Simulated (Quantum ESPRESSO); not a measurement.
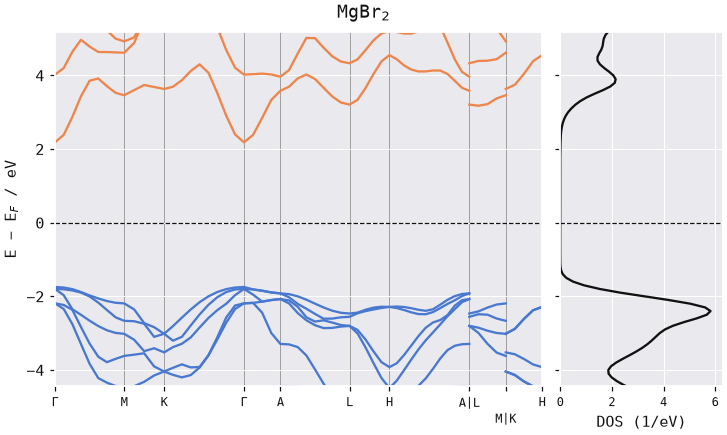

Write a caption that states what the plot shows.

Band structure and density of states of CdI2-type MgBr$_{2}$, space group P-3m1, 3 atoms in the cell (a = 3.810 Å, c = 6.260 Å (hexagonal axes)). Level of theory: LDA, GBRV 1.5 LDA, no spin polarisation, no spin-orbit coupling, 8×8×5 k mesh, 612 eV cutoff, Fermi-Dirac smearing of 0.05 eV; code Quantum ESPRESSO 7.5. Energies are counted from the Fermi level. The DOS curve is built from the levels of the k mesh with Gaussians 0.55 eV wide, which also blur the band edges; ripples of that width can come from the mesh.

The bands leave a gap. The gap along this path is 3.93 eV and direct: both edges lie at Γ. The top valence level at Γ is a single band, not degenerate (spin aside). The next level lies only 0.05 eV lower. The top valence band spans 1.3 eV and the lowest conduction band 2.4 eV. The direct gaps are 5.67 eV at L, 5.65 eV at M and 5.50 eV at A.

The cell's inner coordinates are idealised or old. Spin-orbit coupling is left out, which matters for Br. LDA, GGA and most meta-GGA functionals understate gaps.

Run time: the LDA band structure behind this (3 atoms in its input) took 66 s of wall time on 2 MPI ranks of AMD EPYC 7R43 (Zen 3). The host was shared with other jobs, which can slow a run.
